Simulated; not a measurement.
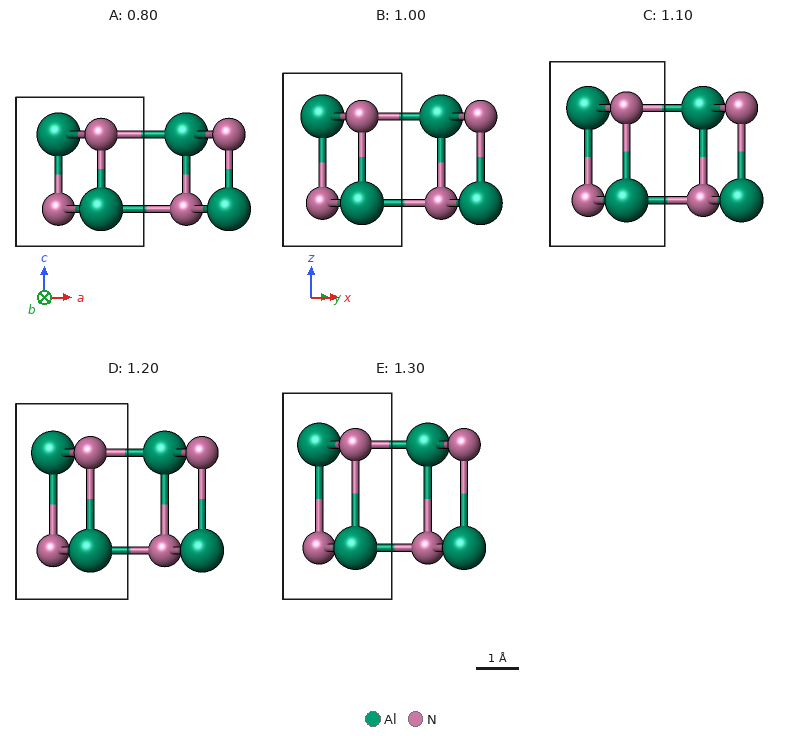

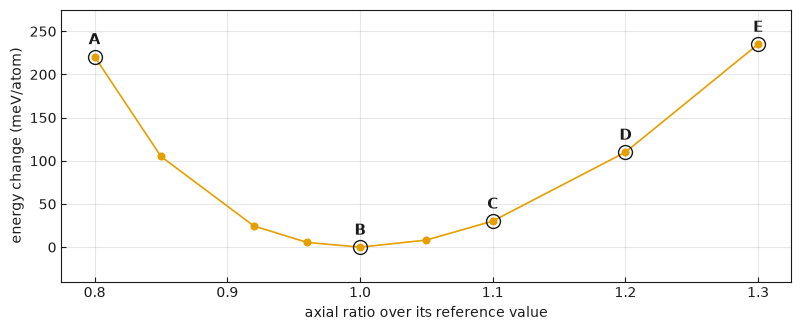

Solid AlN (P6_3/mmc): the ratio of the cell's length along z to its lengths across, counted as 1 for the reference, is changed at fixed volume (a c/a path), with the atoms kept at their fractional coordinates. x, y and z are the Cartesian axes of the input. The lettered frames are marked on the plot. A ball-and-stick model of the cell of the calculation, repeated 2 × 2 × 1 with one cell outlined, seen along the b axis.

Theory: DFT LDA, scalar-relativistic, plane waves, PAW. (plane-wave cutoff 420 eV; k-point mesh 12 × 12 × 6; occupations fermi dirac; smearing width 0.2 eV; no spin polarisation). Energies (free energies at the smearing named) are counted from the cell as listed in its source, which wasn't relaxed.

**What does the scan show?**

The lowest computed point lies at the relative ratio 1.00 (0.0 meV/atom). The end points stand at 220.6 meV/atom (0.80) and 235.0 meV/atom (1.30). The unrelaxed reference is under a pressure of −8.7 GPa. The distortion keeps the space group P6_3/mmc. At the relative ratio 1.30 the cell of the drawing goes a 3.312 → 3.035 Å, b 3.312 → 3.035 Å, c 4.188 → 4.988 Å.

The computed points:

| axial ratio over its reference value | energy change (meV/atom) |
| --- | --- |
| 0.80 | 220.6 |
| 0.85 | 105.0 |
| 0.92 | 24.5 |
| 0.96 | 5.5 |
| 1.00 | 0.0 |
| 1.05 | 8.2 |
| 1.10 | 30.2 |
| 1.20 | 110.0 |
| 1.30 | 235.0 |

Time and hardware: 9 of the runs behind this (LDA single point; inputs of 4 atoms) took 3 to 4.2 s of wall time each (median 3.5 s), on one thread of Intel Xeon at 2.7 GHz. Launch command: `dft run input.yaml --threads 1 --pin off --max-ram 2560MiB --backend cpu --events-out ev --progress --plain --runs-dir out`. The hosts were shared, so the times are rough. The program was a development build.
